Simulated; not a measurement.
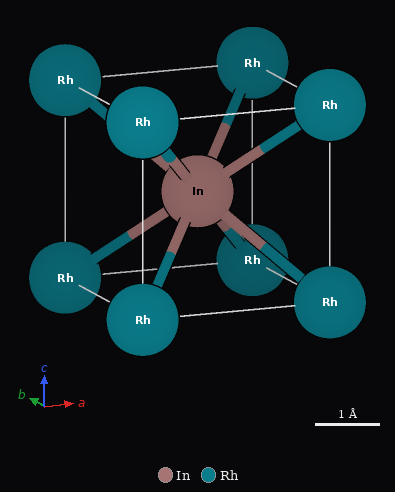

*The structure as given in the input (ball-and-stick view of the cell of the calculation, seen slightly off an axis).*

Near neighbours in the crystal (not all of them lie inside the picture): In has 8 Rh at 2.76 Å; Rh has 8 In at 2.76 Å.

## InRh: elastic-constant calculation

InRh (Pm-3m, 2 atoms in the cell), computed with DFT, PBEsol, PAW with the program's default frozen-core files, scalar-relativistic; elastic constants from stresses of strained cells, no spin polarisation.

The structure derives from an entry of the Crystallography Open Database. It belongs to a series of runs on one base structure; here: PAW files in place of LAPW.

## Input
```yaml
crystal:
  lattice:
    - [3.18965332996, 0.0, 0.0]
    - [0.0, 3.18965332996, 0.0]
    - [0.0, 0.0, 3.18965332996]
  atoms:
    - { symbol: In, position: [0.5, 0.5, 0.5] }
    - { symbol: Rh, position: [0.0, 0.0, 0.0] }
kpoints:
  mp_grid: { grid: [14, 14, 14] }
scf:
  occupations: { method: fermi_dirac, width: 0.1 }
hamiltonian:
  xc: pbesol
  pseudopotentials: { kind: paw }
elastic:
  mode: relaxed_ion
  stencil: two_point
  amplitude: 0.003
```

Machine: 1 thread of Intel Xeon (Sapphire Rapids), 16 GiB of memory available, shared host.

Launch command:
```bash
dft run input.yaml --threads 1 --pin off --max-ram 2560MiB --backend cpu --events-out ev --progress --plain --runs-dir out
```

## What the program printed
```
Engine: dft, x86_64-unknown-linux-gnu
Pseudopotentials: kind: paw
Pseudopotential: In, paw, valence charge 13, recommended cutoff 420 eV (normal), In.paw
Pseudopotential: Rh, paw, valence charge 17, recommended cutoff 420 eV (normal), Rh.paw
Functional definition: PBEsol
  exchange = pbesol_x
  correlation = pbesol_c
Crystal: 2 atoms, lattice volume = 32.451 Å³
Basis set: ecut = 420 eV, 619 PW (Γ), exchange–correlation on 48×48×48 points (8 copies of the dense FFT grid, shifted against one another)
Bands: 19, of which v1, the nominal top of the filled ones, is band 15 counted from 1 (14 counted from 0)
Symmetry: 48 space group operations
Space group: Pm-3m (ITA 221), of the structure as read, at distance tolerance 3.2e-5 Å
k-points: 120 of 2744
Non-local potential: In, projectors of the file, l = 0: 2, l = 1: 2, l = 2: 2, l = 3: 2
Non-local potential: Rh, projectors of the file, l = 0: 3, l = 1: 2, l = 2: 2, l = 3: 1
PAW form: soft (Blöchl's): semilocal exchange-correlation on the pseudo side does not see the compensation charge
PAW frozen core: In, regenerated for the run's functional, and the local potential with it (the file was generated under x = pbe(κ = 0.804, μ = 0.2195149727645171), c = pbe(β = 0.06672455060314922))
PAW frozen core: Rh, regenerated for the run's functional, and the local potential with it (the file was generated under x = pbe(κ = 0.804, μ = 0.2195149727645171), c = pbe(β = 0.06672455060314922))
PAW one-centre angular grid: In, 590 points (default); XC on 64 Gauss nodes
PAW one-centre angular grid: Rh, 590 points (default); XC on 64 Gauss nodes
Initial density: superposition of atomic densities (neutral atoms: chi_scale 0, normalization atom), corrected by the library's trained network
Initial wavefunctions: pseudopotential atomic-orbital guess
Functional: x = pbesol(κ = 0.804, μ = 0.12345679012345678), c = pbesol(β = 0.046)
SCF iter   1: F=—  HF=-11865.045483 eV  |F-HF|=—  |Δ(HF+E_count)|=         —  Δρ=1.13e-2  dr2=4.97e-2  ethr=1.77e-3  ⟨swp⟩=5.6  Hψ=9810  notcnv=0
preconditioner: auto → none  [metal: Δε(μ)=0.043 eV  Ē_g=13.673 eV  σ=0.100 eV  W_gap=0.11  n_scr=6 (ndim 8)  ℏωp=30.6 eV  f_vac=0.000  D(μ)=1.04/eV (n_scr^D=6)  sad-step TF]
SCF iter   2: F=—  HF=-11865.039217 eV  |F-HF|=—  |Δ(HF+E_count)|=   6.27e-3  Δρ=6.44e-3  dr2=1.89e-2  ethr=1.66e-4  ⟨swp⟩=1.0  Hψ=3240  notcnv=0
SCF iter   3: F=—  HF=-11865.035505 eV  |F-HF|=—  |Δ(HF+E_count)|=   3.71e-3  Δρ=1.22e-3  dr2=3.18e-4  ethr=6.29e-5  ⟨swp⟩=2.0  Hψ=2717  notcnv=0
SCF iter   4: F=—  HF=-11865.035378 eV  |F-HF|=—  |Δ(HF+E_count)|=   1.27e-4  Δρ=2.41e-4  dr2=1.78e-5  ethr=1.06e-6  ⟨swp⟩=2.0  Hψ=3136  notcnv=0
SCF iter   5: F=—  HF=-11865.035366 eV  |F-HF|=—  |Δ(HF+E_count)|=   1.18e-5  Δρ=5.69e-5  dr2=4.79e-7  ethr=5.92e-8  ⟨swp⟩=2.2  Hψ=3719  notcnv=0
SCF iter   6: F=—  HF=-11865.035366 eV  |F-HF|=—  |Δ(HF+E_count)|=   2.11e-7  Δρ=7.08e-6  dr2=7.11e-9  ethr=1.60e-9  ⟨swp⟩=2.7  Hψ=4508  notcnv=0
SCF iter   7: F=—  HF=-11865.035366 eV  |F-HF|=—  |Δ(HF+E_count)|=  9.09e-12  Δρ=4.50e-7  dr2=3.92e-11  ethr=2.37e-11  ⟨swp⟩=2.7  Hψ=4391  notcnv=0
SCF iter   8: F=—  HF=-11865.035366 eV  |F-HF|=—  |Δ(HF+E_count)|=  1.82e-12  Δρ=4.44e-8  dr2=1.46e-13  ethr=1.31e-13 (applied; sched 1.00e-12)  ⟨swp⟩=2.2  Hψ=3597  notcnv=0
SCF iter   9: F=-11865.035366 eV  HF=-11865.035366 eV  |F-HF|=3.64e-12  |Δ(HF+E_count)|=  3.64e-12  Δρ=3.06e-9  dr2=5.95e-16  ethr=1.00e-12  ⟨swp⟩=4.0  Hψ=7118  notcnv=0
SCF 1 converged in 9 iterations: F = -11865.035366 eV  dr2 = 5.95e-16
  greatest PAW one-centre occupation: 1.000 electrons in one spin orbital (limit 2), on the Rh atom at site 1 (counted from 0), in its partial waves of l = 0
Crystal: 2 atoms, lattice volume = 32.354 Å³
Symmetry: 16 space group operations
k-points: 288 of 2744
Initial density: handed on by an earlier stage of this run
Initial wavefunctions: those handed on with the density
iter 1 solved again at ethr=2.83e-7 eV; its pass at ethr=3.10e-3 eV (dr2=8.48e-5 eV) is discarded
SCF iter   1: F=—  HF=-11865.035241 eV  |F-HF|=—  |Δ(HF+E_count)|=         —  Δρ=5.66e-4  dr2=4.79e-5  ethr=2.83e-7  ⟨swp⟩=2.2  Hψ=29128  notcnv=0
preconditioner: auto → none  [metal: Δε(μ)=0.003 eV  Ē_g=13.717 eV  σ=0.100 eV  W_gap=0.01  n_scr=6 (ndim 8)  ℏωp=30.6 eV  f_vac=0.000  D(μ)=1.05/eV (n_scr^D=6)]
SCF iter   2: F=—  HF=-11865.035228 eV  |F-HF|=—  |Δ(HF+E_count)|=   1.29e-5  Δρ=2.11e-4  dr2=4.03e-6  ethr=1.60e-7  ⟨swp⟩=2.1  Hψ=6764  notcnv=0
SCF iter   3: F=—  HF=-11865.035223 eV  |F-HF|=—  |Δ(HF+E_count)|=   5.31e-6  Δρ=4.72e-5  dr2=2.66e-7  ethr=1.34e-8  ⟨swp⟩=1.7  Hψ=7071  notcnv=0
SCF iter   4: F=—  HF=-11865.035224 eV  |F-HF|=—  |Δ(HF+E_count)|=   1.81e-6  Δρ=6.80e-6  dr2=4.95e-9  ethr=8.86e-10  ⟨swp⟩=2.6  Hψ=9670  notcnv=0
SCF iter   5: F=—  HF=-11865.035224 eV  |F-HF|=—  |Δ(HF+E_count)|=  6.46e-10  Δρ=1.36e-6  dr2=2.66e-10  ethr=1.65e-11  ⟨swp⟩=2.1  Hψ=7798  notcnv=0
SCF iter   6: F=—  HF=-11865.035224 eV  |F-HF|=—  |Δ(HF+E_count)|=  3.64e-12  Δρ=3.09e-7  dr2=8.02e-12  ethr=8.86e-13 (applied; sched 1.00e-12)  ⟨swp⟩=2.6  Hψ=9095  notcnv=0
SCF iter   7: F=—  HF=-11865.035224 eV  |F-HF|=—  |Δ(HF+E_count)|=    0.00e0  Δρ=5.18e-8  dr2=2.79e-13  ethr=2.67e-14 (applied; sched 1.00e-12)  ⟨swp⟩=2.5  Hψ=9197  notcnv=0
SCF iter   8: F=-11865.035224 eV  HF=-11865.035224 eV  |F-HF|=0.00e0  |Δ(HF+E_count)|=  3.64e-12  Δρ=7.68e-9  dr2=1.00e-14  ethr=1.00e-12  ⟨swp⟩=4.0  Hψ=17258  notcnv=0
SCF 2 converged in 8 iterations: F = -11865.035224 eV  dr2 = 1.00e-14
Crystal: 2 atoms, lattice volume = 32.549 Å³
iter 1 solved again at ethr=3.17e-10 eV; its pass at ethr=3.10e-3 eV (dr2=9.52e-8 eV) is discarded
SCF iter   1: F=—  HF=-11865.035207 eV  |F-HF|=—  |Δ(HF+E_count)|=         —  Δρ=9.14e-5  dr2=9.46e-8  ethr=3.17e-10  ⟨swp⟩=2.7  Hψ=29497  notcnv=0
preconditioner: auto → none  [metal: Δε(μ)=0.002 eV  Ē_g=13.671 eV  σ=0.100 eV  W_gap=0.00  n_scr=6 (ndim 8)  ℏωp=30.5 eV  f_vac=0.000  D(μ)=1.05/eV (n_scr^D=6)]
SCF iter   2: F=—  HF=-11865.035202 eV  |F-HF|=—  |Δ(HF+E_count)|=   5.10e-6  Δρ=4.50e-5  dr2=1.45e-8  ethr=3.15e-10  ⟨swp⟩=1.0  Hψ=5479  notcnv=0
SCF iter   3: F=—  HF=-11865.035202 eV  |F-HF|=—  |Δ(HF+E_count)|=   1.53e-7  Δρ=9.19e-6  dr2=6.91e-10  ethr=4.82e-11  ⟨swp⟩=1.0  Hψ=5472  notcnv=0
SCF iter   4: F=—  HF=-11865.035202 eV  |F-HF|=—  |Δ(HF+E_count)|=   6.60e-9  Δρ=1.84e-7  dr2=5.62e-12  ethr=2.30e-12  ⟨swp⟩=1.7  Hψ=6543  notcnv=0
SCF iter   5: F=—  HF=-11865.035202 eV  |F-HF|=—  |Δ(HF+E_count)|=  3.64e-12  Δρ=3.72e-8  dr2=1.03e-13  ethr=1.87e-14 (applied; sched 1.00e-12)  ⟨swp⟩=2.1  Hψ=8905  notcnv=0
SCF iter   6: F=-11865.035202 eV  HF=-11865.035202 eV  |F-HF|=7.28e-12  |Δ(HF+E_count)|=  5.46e-12  Δρ=8.95e-9  dr2=6.59e-15  ethr=1.00e-12  ⟨swp⟩=4.0  Hψ=16820  notcnv=0
SCF 3 converged in 6 iterations: F = -11865.035202 eV  dr2 = 6.59e-15
Symmetry: 8 space group operations
k-points: 456 of 2744
iter 1 solved again at ethr=3.50e-8 eV; its pass at ethr=3.10e-3 eV (dr2=1.05e-5 eV) is discarded
SCF iter   1: F=—  HF=-11865.035293 eV  |F-HF|=—  |Δ(HF+E_count)|=         —  Δρ=2.39e-4  dr2=4.40e-6  ethr=3.50e-8  ⟨swp⟩=3.3  Hψ=50817  notcnv=0
preconditioner: auto → none  [metal: Δε(μ)=0.005 eV  Ē_g=13.692 eV  σ=0.100 eV  W_gap=0.01  n_scr=6 (ndim 8)  ℏωp=30.6 eV  f_vac=0.000  D(μ)=1.05/eV (n_scr^D=6)]
SCF iter   2: F=—  HF=-11865.035287 eV  |F-HF|=—  |Δ(HF+E_count)|=   6.55e-6  Δρ=1.08e-4  dr2=8.19e-7  ethr=1.47e-8  ⟨swp⟩=1.0  Hψ=8664  notcnv=0
SCF iter   3: F=—  HF=-11865.035288 eV  |F-HF|=—  |Δ(HF+E_count)|=   1.04e-6  Δρ=6.22e-6  dr2=1.94e-9  ethr=2.73e-9  ⟨swp⟩=1.9  Hψ=14607  notcnv=0
SCF iter   4: F=—  HF=-11865.035288 eV  |F-HF|=—  |Δ(HF+E_count)|=  7.15e-10  Δρ=5.14e-7  dr2=5.10e-11  ethr=6.47e-12  ⟨swp⟩=2.5  Hψ=14239  notcnv=0
SCF iter   5: F=—  HF=-11865.035288 eV  |F-HF|=—  |Δ(HF+E_count)|=  9.09e-12  Δρ=1.17e-7  dr2=2.90e-12  ethr=1.70e-13 (applied; sched 1.00e-12)  ⟨swp⟩=2.0  Hψ=13736  notcnv=0
SCF iter   6: F=-11865.035288 eV  HF=-11865.035288 eV  |F-HF|=1.82e-12  |Δ(HF+E_count)|=  1.82e-12  Δρ=2.20e-8  dr2=4.34e-14  ethr=1.00e-12  ⟨swp⟩=3.4  Hψ=36636  notcnv=0
SCF 4 converged in 6 iterations: F = -11865.035288 eV  dr2 = 4.34e-14
iter 1 solved again at ethr=5.14e-12 eV; its pass at ethr=3.10e-3 eV (dr2=1.54e-9 eV) is discarded
SCF iter   1: F=—  HF=-11865.035293 eV  |F-HF|=—  |Δ(HF+E_count)|=         —  Δρ=3.16e-6  dr2=1.43e-9  ethr=5.14e-12  ⟨swp⟩=3.2  Hψ=50319  notcnv=0
SCF iter   2: F=—  HF=-11865.035288 eV  |F-HF|=—  |Δ(HF+E_count)|=   5.59e-6  Δρ=1.30e-6  dr2=1.36e-10  ethr=4.78e-12  ⟨swp⟩=2.1  Hψ=14438  notcnv=0
SCF iter   3: F=—  HF=-11865.035288 eV  |F-HF|=—  |Δ(HF+E_count)|=  5.46e-12  Δρ=3.10e-7  dr2=6.80e-12  ethr=4.52e-13 (applied; sched 1.00e-12)  ⟨swp⟩=1.0  Hψ=8668  notcnv=0
SCF iter   4: F=-11865.035288 eV  HF=-11865.035288 eV  |F-HF|=0.00e0  |Δ(HF+E_count)|=  3.64e-12  Δρ=1.83e-8  dr2=3.71e-14  ethr=1.00e-12  ⟨swp⟩=3.2  Hψ=36192  notcnv=0
SCF 5 converged in 4 iterations: F = -11865.035288 eV  dr2 = 3.71e-14
SCF converged after 9 iterations
Free energy (F): -11865.035366 eV
Harris-Foulkes:  -11865.035366 eV  (|F-HF|=3.64e-12)
Internal energy: -11865.001747 eV  (E = F + TS)
E sigma→0 (E₀):  -11865.018556 eV
Entropy (-TS):   -0.033620 eV (-16.810 meV/atom)
Fermi energy:    18.154867 eV
--- Per-component energies (eV) ---
  E_band       = -73.639372
  E_kinetic    = 823.291106
  E_local      = -2608.573612  (includes V_loc(G=0)·N_el)
  E_nonlocal   = 728.422608
  E_hartree    = 971.472321
  E_xc         = -435.386999
  E_vxc        = -379.722496  (∫ρ·V_xc dr)
  E_paw        = -7611.400245  (= ΣΔE_a)
  E_vpaw       = -580.002486  (= ΣTr[D̂ρ^β])
  E_aug_tail   = 0.000865  (compensation charges beyond the density's cutoff)
  E_ewald      = -3733.339893
  E_core_change = 0.512102  (= ΣΔE_core)
  E_smearing   = -0.033620  (= −TS)
  E_closure    = 0.000000  (closes the sum)
  Σ components = -11865.035366   (vs F -11865.035366, Δ=0.00e0)
--- Forces (eV/Å), atoms counted from 1 ---
  atom   1  In     0.00000000     0.00000000     0.00000000
  atom   2  Rh    -0.00000000     0.00000000    -0.00000000
  max |Σ_I F_I| component: 4.05e-29 eV/Å
--- Stress (GPa, compression-positive) ---
       -0.016467       0.000000       0.000000
        0.000000      -0.016467       0.000000
       -0.000000       0.000000      -0.016467
  P = ⅓ Tr σ = -0.0165 GPa (-0.165 kbar)
--- Band table (eV; the first three rows and the last of 120) ---
  k-point 0: bands = ["-59.9486", "-27.8896", "-27.8896", "-27.8896", "3.2354", "3.2354", "3.7530", "3.7530", "3.7530", "7.6348", "14.7510", "14.7510", "16.9447", "16.9447", "16.9447", "22.7470", "22.7470", "22.7470", "29.2121"]
  k-point 1: bands = ["-59.9484", "-27.8931", "-27.8893", "-27.8893", "3.2395", "3.2574", "3.7468", "3.7468", "3.7552", "7.7228", "14.7501", "14.7641", "16.8468", "16.8468", "16.9388", "22.2186", "22.9526", "22.9526", "29.4308"]
  k-point 2: bands = ["-59.9478", "-27.9028", "-27.8887", "-27.8887", "3.2512", "3.3191", "3.7294", "3.7294", "3.7615", "7.9863", "14.7477", "14.7776", "16.5963", "16.5963", "16.9221", "21.0652", "23.5260", "23.5260", "29.4847"]
  k-point 119: bands = ["-59.9371", "-27.9457", "-27.9457", "-27.9457", "3.4250", "3.4250", "3.4250", "4.0294", "4.0294", "13.3382", "13.3382", "13.3382", "17.7113", "17.7113", "18.4633", "22.4652", "22.4652", "22.4652", "23.8909"]
--- Elastic constants: 2 strain directions × 2 members + reference (group order 48) ---
  dense FFT box of the reference and of every strained cell: 24×24×24
  strains applied: 11, 23; error gains: componentwise 1.00 (the most a stress slope's error grows in a printed constant), spectral 1.73 (1 for all six strains in a standard setting)
  C = ∂σ_k/∂η_j (tension-positive GPa; Voigt order 11 22 33 23 13 12):
       174.508    173.752    173.752     -0.000     -0.000     -0.000
       173.752    174.508    173.752     -0.000     -0.000     -0.000
       173.752    173.752    174.508     -0.000     -0.000     -0.000
        -0.000     -0.000      0.000     89.889      0.000     -0.000
         0.000      0.000     -0.000      0.000     89.889      0.000
         0.000     -0.000     -0.000      0.000      0.000     89.889
  reference stress σ⁰ (GPa):      0.016      0.016      0.016     -0.000      0.000     -0.000
  C* (energy form; C + prestress term) asymmetry max|C*_kj − C*_jk| = 1.137e-13 GPa — a small one proves nothing (zero by symmetry where the batch's group is 432, −43m or m−3m); a large one is finite-difference/SCF noise where every solve meets its electron count
  moduli (Voigt/Reuss/Hill, GPa): K = 174.00/174.00/174.00   G = 54.08/0.94/27.51   E = 78.40   ν = 0.425
  mechanically stable: yes (min eigenvalue of sym C = 0.76 GPa)
  strain η (Voigt 11):  stress-route row diagonal C_11 = 174.51 GPa, energy-path curvature d²(F+E_count+ΔE)/dδ²/Ω₀ = 174.48 GPa
         δ    σ_11 (GPa)             F (eV)   n_scf  n_hpsi   n_pw
    -3.000e-3      -0.5178      -11865.0352245       8  101373    655   relax 0 steps, max|allowed force component| 1.58e-29 eV/Å
     3.000e-3       0.5292      -11865.0352023       6   78108    655   relax 0 steps, max|allowed force component| 1.36e-28 eV/Å
  strain η (Voigt 23):  stress-route row diagonal C_44 = 89.89 GPa, energy-path curvature d²(F+E_count+ΔE)/dδ²/Ω₀ = 89.93 GPa
         δ    σ_23 (GPa)             F (eV)   n_scf  n_hpsi   n_pw
    -3.000e-3      -0.2697      -11865.0352878       6  147205    655   relax 0 steps, max|allowed force component| 3.16e-30 eV/Å
     3.000e-3       0.2697      -11865.0352878       4  118183    655   relax 0 steps, max|allowed force component| 1.58e-30 eV/Å
```

## Key numbers

| quantity | value |
| --- | --- |
| outcome | converged |
| space group (tolerance 0.01 Å) | Pm-3m (221) |
| electrons treated | 30 |
| free energy | −11865.0354 eV |
| Fermi energy | 18.155 eV |
| pressure | −0.02 GPa |
| largest force (length of the vector) | under 0.001 eV/Å |
| wall time | 34 s |
| peak memory | 0.59 GiB |
